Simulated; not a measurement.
System: Cu₂O, space group Pn-3m (No. 224).

Structure:
```yaml
crystal:
  lattice:
    - [4.22235, 0.00000, 0.00000]
    - [0.00000, 4.22235, 0.00000]
    - [0.00000, 0.00000, 4.22235]
  atoms:
    - { symbol: Cu, position: [0.25000, 0.25000, 0.25000] }
    - { symbol: Cu, position: [0.25000, 0.75000, 0.75000] }
    - { symbol: Cu, position: [0.75000, 0.75000, 0.25000] }
    - { symbol: Cu, position: [0.75000, 0.25000, 0.75000] }
    - { symbol: O, position: [0.00000, 0.00000, 0.00000] }
    - { symbol: O, position: [0.50000, 0.50000, 0.50000] }
```

How it was computed, with an electronic-structure code: deformation of a crystal at fixed volume, lengths along the axis scaled against those across it, fractional coordinates fixed, by plane-wave density functional theory with PAW datasets, free energies less that of the undisturbed cell, pressure positive in compression; scalar-relativistic. Level: PBEsol, no spin polarisation.

wave cutoff 420 eV; k mesh 10×10×10; occupations Gaussian; smearing width 0.05 eV; k shift (0, 0, 0) (mesh steps); start relaxed; path trigonal; axis direction (0.5774, 0.5774, 0.5774) (Cartesian unit vector).

Describe the result: the energy change, pressure and gap on the k mesh against relative axial ratio. The relative axial ratio takes the values 0.60, 0.71, 0.85, 0.93, 1.00, 1.08, 1.20, 1.41, 1.70, 2.00.

The energy change is 2415 meV/atom at relative axial ratio 0.60 and 530 meV/atom at 2.00; the lowest computed point is at relative axial ratio 1.00 (0 meV/atom). The pressure goes from 68.0 GPa at relative axial ratio 0.60 to 36.8 GPa at 2.00, not monotonically, with a low of 0.0 GPa at 1.00. The gap on the k mesh is zero at relative axial ratio 0.60 and open elsewhere, at most 0.847 eV at 1.70.

```csv
axial ratio relative to the start,energy change (meV/atom),pressure (GPa),gap on the k mesh (eV)
0.60,2415,68.0,0.000
0.71,848,26.9,0.201
0.85,141,5.1,0.469
0.93,24,0.9,0.528
1.00,0,0.0,0.561
1.08,20,0.9,0.535
1.20,88,4.4,0.675
1.41,219,12.9,0.731
1.70,370,25.1,0.847
2.00,530,36.8,0.824
```

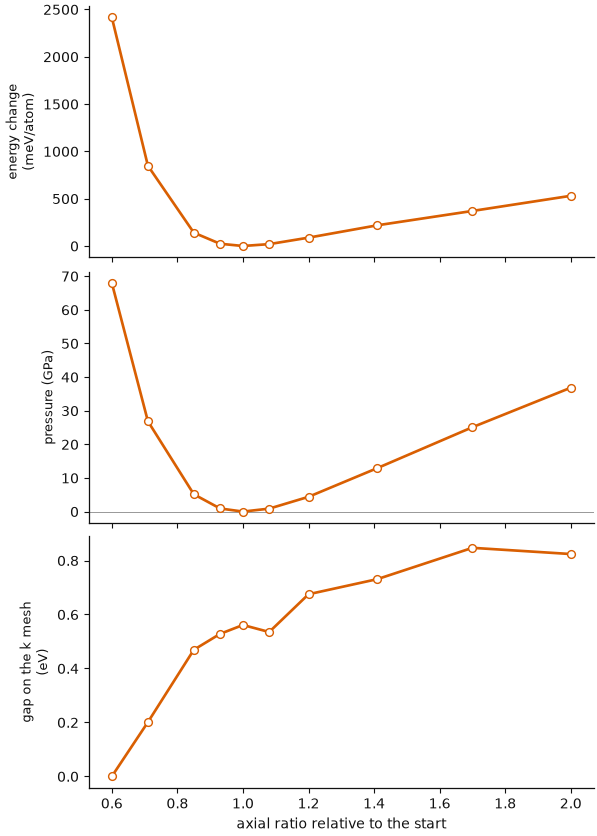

Caveats: atoms far too close at some points of the scan; gap closes along the scan on a mesh chosen for the insulator; no spin polarisation, a magnetic state may lie lower.

Run times: 10 of the runs behind this (PBEsol single point; inputs of 6 atoms) took 8.6 to 25 s of wall time each (median 18 s), on one thread of virtual AMD Turin (Zen 5). Launch command: `dft run input.yaml --threads 1 --pin off --max-ram 2560MiB --backend cpu --events-out ev --progress --plain --runs-dir out`. The hosts were shared with other jobs. The program was a development build.
